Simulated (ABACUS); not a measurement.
**A series of single points on BaTiO$_{3}$**

System: BaTiO$_{3}$ (5 atoms in the cell).
Method: Kohn-Sham DFT of a periodic cell, r2SCAN, SG15 ONCV 1.2 PBE, no spin polarisation (ABACUS 3.10.1).

The 7 runs differ only in the geometry, by an even scaling of the cell at fixed fractional positions. The structure derives from an entry of the Crystallography Open Database.

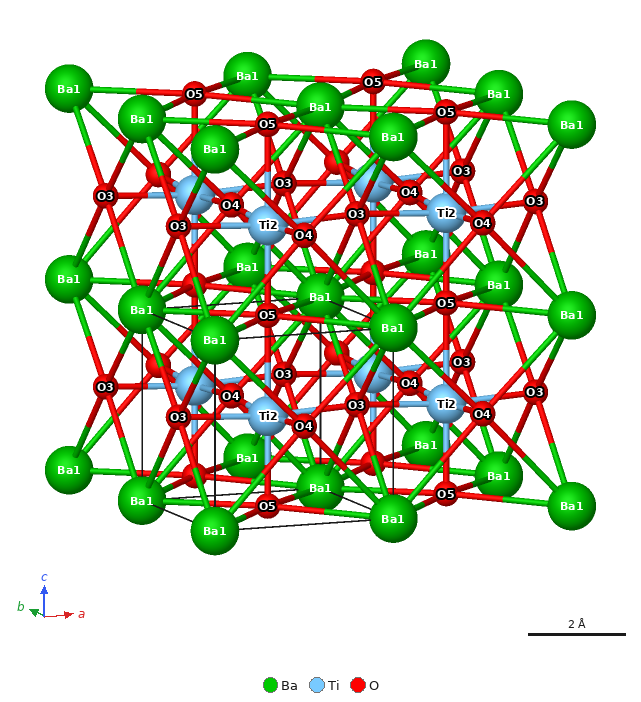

Figure 1. The structure of run 4 (ball-and-stick view of the cell of the calculation, repeated 2 × 2 × 2, seen slightly off an axis; atoms are numbered from 1 in the order of the input). An atom can appear more than once, as a periodic image.

**Input of run 4**
```
INPUT_PARAMETERS
suffix              BaTiO3
calculation         scf
basis_type          pw
pseudo_dir          ./
symmetry            1
dft_functional      MGGA_X_R2SCAN+MGGA_C_R2SCAN
ecutwfc             97
pseudo_rcut         7
nspin               1
nbands              24
ks_solver           dav
smearing_method     fd
smearing_sigma      0.00367493
scf_thr             1e-08
scf_nmax            100
mixing_type         broyden
mixing_beta         0.7
cal_force           1
cal_stress          1
mixing_tau          1
kpar                4
```

**File STRU of run 4**
```
ATOMIC_SPECIES
Ba 137.3270 Ba_ONCV_PBE-1.2.upf
Ti 47.8670 Ti_ONCV_PBE-1.2.upf
O 15.9990 O_ONCV_PBE-1.2.upf

LATTICE_CONSTANT
1.8897261246

LATTICE_VECTORS
3.9998000000 0.0000000000 0.0000000000
0.0000000000 3.9998000000 0.0000000000
0.0000000000 0.0000000000 4.0180000000

ATOMIC_POSITIONS
Cartesian

Ba
0.0
1
0.0000000000 0.0000000000 0.0000000000 1 1 1

Ti
0.0
1
1.9999000000 1.9999000000 1.9688200000 1 1 1

O
0.0
3
0.0000000000 1.9999000000 2.0773060000 1 1 1
1.9999000000 0.0000000000 2.0773060000 1 1 1
1.9999000000 1.9999000000 0.0763420000 1 1 1
```

**File KPT of run 4**
```
K_POINTS
0
Gamma
4 4 4 0 0 0
```

Command:
```bash
OMP_NUM_THREADS=1 mpirun -np 4 abacus > log
```

Run 6 differs from it as follows:
```diff
-3.9998000000 0.0000000000 0.0000000000
-0.0000000000 3.9998000000 0.0000000000
-0.0000000000 0.0000000000 4.0180000000
+4.0524349834 0.0000000000 0.0000000000
+0.0000000000 4.0524349834 0.0000000000
+0.0000000000 0.0000000000 4.0708744845
-1.9999000000 1.9999000000 1.9688200000 1 1 1
+2.0262174917 2.0262174917 1.9947284974 1 1 1
-0.0000000000 1.9999000000 2.0773060000 1 1 1
-1.9999000000 0.0000000000 2.0773060000 1 1 1
-1.9999000000 1.9999000000 0.0763420000 1 1 1
+0.0000000000 2.0262174917 2.1046421085 1 1 1
+2.0262174917 0.0000000000 2.1046421085 1 1 1
+2.0262174917 2.0262174917 0.0773466152 1 1 1
```

**Results, with one run withheld**

```tsv
run	volume per atom (Å³)	free energy per atom, from the lowest run given (meV)	pressure (GPa)	gap on the mesh (eV)
1	12.085	22.69	11.26	2.45
2	12.342	8.33	6.62	2.40
3	12.599	1.01	2.48	2.34
4	12.856	0.00	−1.24	2.29
5	13.113	4.64	−4.57	2.24
6	13.371	?	?	?
7	13.628	27.52	−10.20	2.14
```

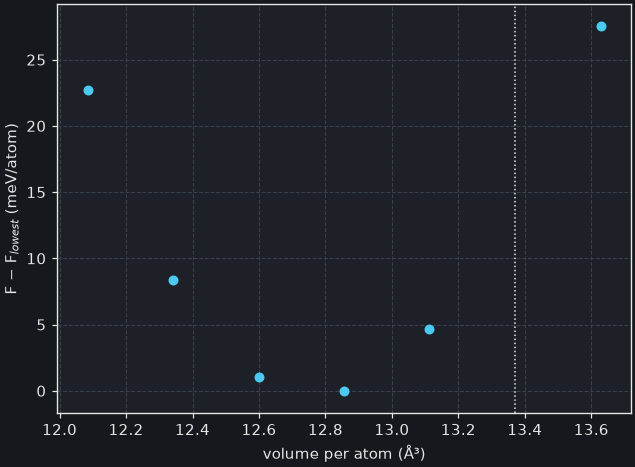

Figure 2. Free energy per atom of the runs given; the dotted line marks run 6.

Estimate the energy of run 6 from the others.

A cubic polynomial in V^(−2/3) (the Birch–Murnaghan form), fitted to the 6 runs given, misses them by at most 0.06 meV per atom. With x = V^(−2/3) − 0.18319 Å⁻², it reads F = −0.25655 + 136.27 x + 4.7708e+05 x² + 2.1116e+06 x³ (meV per atom). At run 6 it gives 13.97 meV per atom, and the run itself gives 13.33. The slope of the fit gives a pressure −dF/dV of −7.20 GPa there, and the run prints −7.52 GPa. The two needn't agree exactly: the fit is approximate, and the printed stress carries an error of its own. The fit has its minimum at 12.769 Å³ per atom, where V d²F/dV² gives 178 GPa. Cell shape and fractional positions are held, so this is the stiffness under even scaling; the relaxed bulk modulus wasn't computed. The fit misses that run by 0.64 meV per atom. The gap on the mesh goes, without turning, from 2.45 eV in run 1 to 2.14 eV in run 7; run 6 has 2.19 eV. These are gaps of this functional on this mesh, which can miss the band edges; they aren't the measured gap.

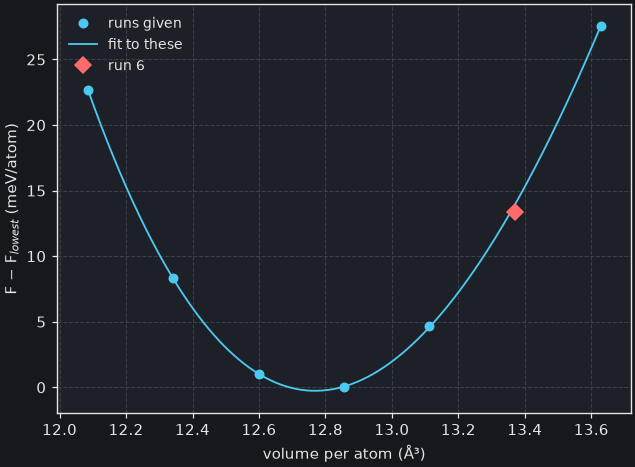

Figure 3. The fit and the withheld run.

**Some lines of the output (run 6)**
```
[...]
 E_Fermi        0.7828907977         10.6517757610
 E_Fermi        0.7822213591         10.6426675804
 E_Fermi        0.7767323954         10.5679863989
 E_Fermi        0.7823440025         10.6443362299
 E_Fermi        0.7823182864         10.6439863449
 E_Fermi        0.7823656152         10.6446302864
 E_Fermi        0.7823832315         10.6448699675
 E_Fermi        0.7823698686         10.6446881561
 E_KS(sigma->0) -263.5367421532      -3585.6013256405
 E_Fermi        0.7823607001         10.6445634127
 final etot is -3585.6013256 eV
 EFERMI = 10.644563413 eV
 TOTAL-PRESSURE: -75.172161 KBAR
 !FINAL_ETOT_IS -3585.6013256405053653 eV
```

Run times: 7 timed runs behind this (r2SCAN equation of state; inputs of 5 atoms) took 36 to 58 s of wall time each (median 38 s), on 4 MPI ranks of Intel Xeon 6975P-C (Granite Rapids). The hosts were shared with other jobs.
